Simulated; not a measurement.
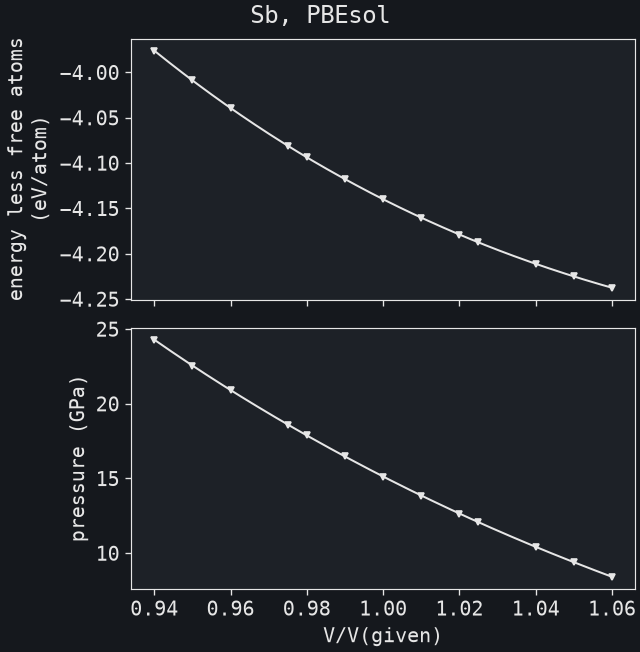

Plotted: energy less free atoms and pressure against V/V(given) for Sb, space group I4/mmm (No. 139).

Cell as given: a = 3.268 Å, b = 3.268 Å, c = 3.268 Å, α = 125.16°, β = 125.16°, γ = 81.27°; 1 atom.

Calculation: periodic Kohn-Sham DFT of a crystal at fixed atoms, scaled to the stated factor times the given cell; pressure positive in compression, energy less spherical unpolarised free atoms. Level: PBEsol.

method all-electron LAPW; relativity scalar; k mesh 19×19×19; occupations Fermi–Dirac; smearing width 0.05 eV; basis error target 0.25 (meV/atom); nucleus Gaussian.

V(given) is 22.47 Å³/atom.

What does the energy less free atoms do across the range?

It falls from −3.9760 eV/atom at V/V(given) 0.940 to −4.2375 eV/atom at 1.060.

What does the pressure do across the range?

It falls from 24.3 GPa at V/V(given) 0.940 to 8.4 GPa at 1.060.

Caveats: no spin-orbit coupling on heavy atoms; the volumes run don't bracket the minimum of the energy, so any equilibrium value is extrapolated; the atomic fractions, and in a volume scan the shape, are frozen while scaling, which makes layered, chain and framework solids too stiff.

Timing: 13 timed runs behind this took 46 to 55 s of wall time each (median 50 s), on one thread of Arm Neoverse V2. Launch command: `dft run input.yaml --threads 1 --pin off --max-ram 3072MiB --backend cpu --events-out ev --progress --plain --runs-dir out`. The hosts were shared, and the program was a development build.
